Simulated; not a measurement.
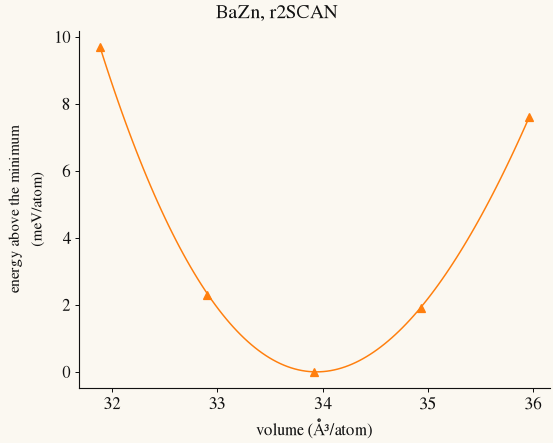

The figure shows the energy above the minimum against volume for BaZn, space group Pm-3m (No. 221).

Starting cell:
```
Ba Zn
1.0
     4.07851    0.00000    0.00000
     0.00000    4.07851    0.00000
     0.00000    0.00000    4.07851
Ba Zn
1 1
Direct
  0.00000 0.00000 0.00000
  0.50000 0.50000 0.50000
```

Computed with an electronic-structure code: third-order Birch-Murnaghan fit to density functional energies at scaled volumes of the given relaxed cell, shape and atoms relaxed at each volume (as far as symmetry leaves them free); energies count from the fitted minimum; plane waves with PAW datasets, Γ-centred k mesh. Level: r2SCAN, no spin polarisation.

| setting | value |
| --- | --- |
| wave cutoff | 500 eV |
| k mesh | 10×10×10 |
| occupations | Gaussian |
| smearing width | 0.1 eV |

From this curve and the settings, what does the calculation give for the pressure at the same points?

The pressure falls from 1.60 GPa at volume 31.886 Å³/atom to −1.14 GPa at 35.957 Å³/atom, and changes sign near 34.0 Å³/atom.

| volume (Å³/atom) | pressure (GPa) |
| --- | --- |
| 31.886 | 1.60 |
| 32.904 | 0.75 |
| 33.922 | 0.02 |
| 34.939 | −0.60 |
| 35.957 | −1.14 |

Wall time of the runs with 2 atoms in the input, where recorded: r2SCAN single point (4 runs), 4 to 4.4 s each; r2SCAN cell relaxation, 9.5 s. They ran on one thread of Intel Xeon 6975P-C (Granite Rapids). Each time covers all that its run computed. The hosts were shared, so the times are rough. The program was a development build.
